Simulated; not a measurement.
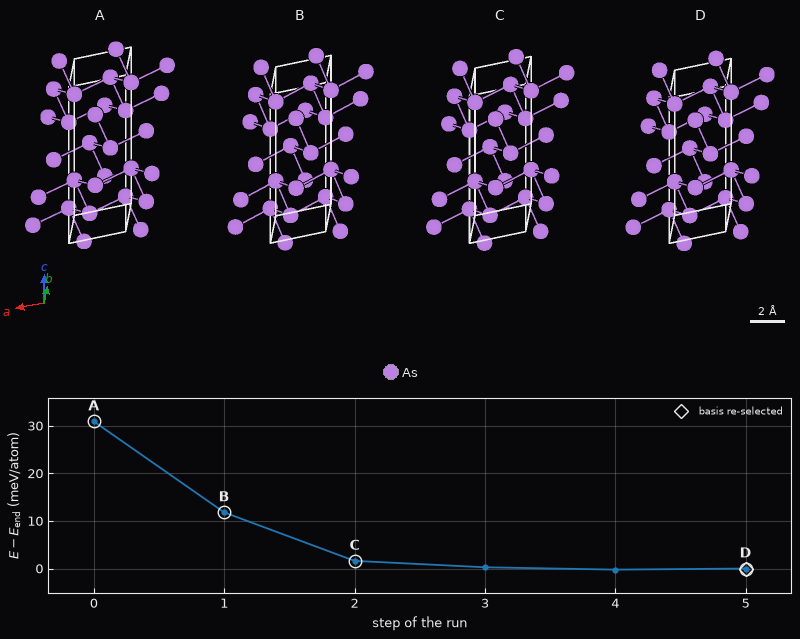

Frames of a relaxation of crystalline As (set up in R-3m), marked on the history of the run. The picture is a ball-and-stick view of the conventional cell (3 times the calculation's cell), seen from a free direction. Lengths and directions refer to the drawn axes.

The run lets cell and atoms move.

Level of theory: Kohn-Sham DFT of a periodic cell, PBEsol with D3(BJ), built-in PAW.

Input
```yaml
crystal:
  lattice:
    - [1.8807968987, 1.0858785957, 3.5140619945]
    - [-1.8807968987, 1.0858785957, 3.5140619945]
    - [0.0, -2.1717571915, 3.5140619945]
  atoms:
    - { symbol: As, position: [0.226, 0.226, 0.226] }
    - { symbol: As, position: [0.774, 0.774, 0.774] }
hamiltonian:
  xc: pbesol
  pseudopotentials: { kind: paw }
  dispersion: d3bj
kpoints:
  mp_grid: { grid: [9, 9, 9] }
scf:
  occupations: { method: fermi_dirac, width: 0.05 }
output:
  forces: true
  stress: true
  eigenvalues: true
relax:
  f_tol: 0.01
  max_steps: 40
  cell: { stress_tol: 0.05 }
```

Run as
```bash
dft run input.yaml --threads 2 --pin off --max-ram 5632MiB --backend cpu --events-out ev --progress --plain --runs-dir out
```

### Describe the path.

The largest moves relative to the cell, 0.062 Å, are those of As atoms. The drawn cell changes as follows: a = b 3.762 → 3.745 Å (−0.4 %), c 10.542 → 9.785 Å (−7.2 %); the volume changes by −8.0 %. Some distances before and after: As–As 2.506 → 2.515 Å. The space group stays R-3m (No. 166). Over 4 accepted moves (5 points after the start) the energy falls by 30.9 meV per atom. Largest force component: 0.37 eV/Å at the start, 0.003 eV/Å at the end. The pressure goes from −2.50 to 0.00 GPa. The SCF was repeated once at an unchanged geometry on a basis and grid sized afresh for the cell, which shifted the energy by 0.2 meV per atom at most. Cost: 10 s on 2 threads of Arm Neoverse V2, with other jobs on the host, peak memory 0.36 GiB. From step 0 to 1: As atoms move most (0.08 Å), volume −9.9 %, energy −19.1 meV per atom. From step 1 to 2: As atoms move most (0.02 Å), volume +2.3 %, energy −10.2 meV per atom. From step 2 to 5: volume −0.1 %, energy −1.6 meV per atom.
